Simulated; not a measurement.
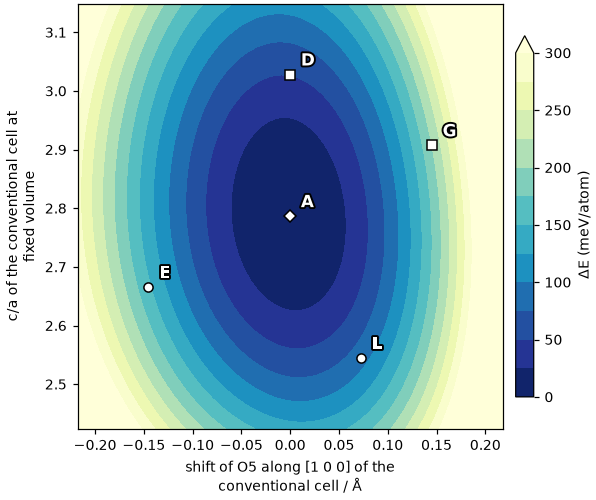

Al2O3 (R-3, No. 148; 10 atoms in the cell). The energy is mapped over a free internal coordinate and the cell. The first coordinate is: shift of O5 along [1 0 0] of the conventional cell, Cartesian (−0.5 0.87 0), its symmetry partners moved as symmetry demands (measured in the relaxed cell); the second: c/a of the conventional cell at fixed volume. Nothing is relaxed (all other coordinates fixed). The scan uses a 7 × 7 grid. Points are written as (first, second). Energies: meV/atom, counted from the lowest grid point. Method: DFT LDA, scalar-relativistic, plane waves, PAW. Settings: cutoff 520 eV, k-mesh 6×6×6, gaussian smearing 0.05 eV, no spin polarisation.

In the figure: filled contours, one colour for all values above the top of the scale, lettered points. Between grid points the surface is interpolated.

Question: Rank the lettered points by energy, lowest first.

Answer: A (0 meV/atom), D (51 meV/atom), L (90 meV/atom), E (154 meV/atom), G (200 meV/atom).

Question: What kind of point is each of A, E, G: minimum, saddle, maximum or slope?

Answer: A: minimum; E: on a slope; G: on a slope. (In these two coordinates alone; a stationary point may lie a little off the grid point.)

PAW datasets: the set soft_1.

A run of the calculation behind this (10 atoms in its input) took 8.4 min (wall time) on 2 threads of Arm Neoverse N1. The command was `dft run input.yaml --threads 2 --pin off --max-ram 4096MiB --backend cpu --events-out ev --progress --plain --runs-dir out`. The host was shared with other jobs. The program was a development build.
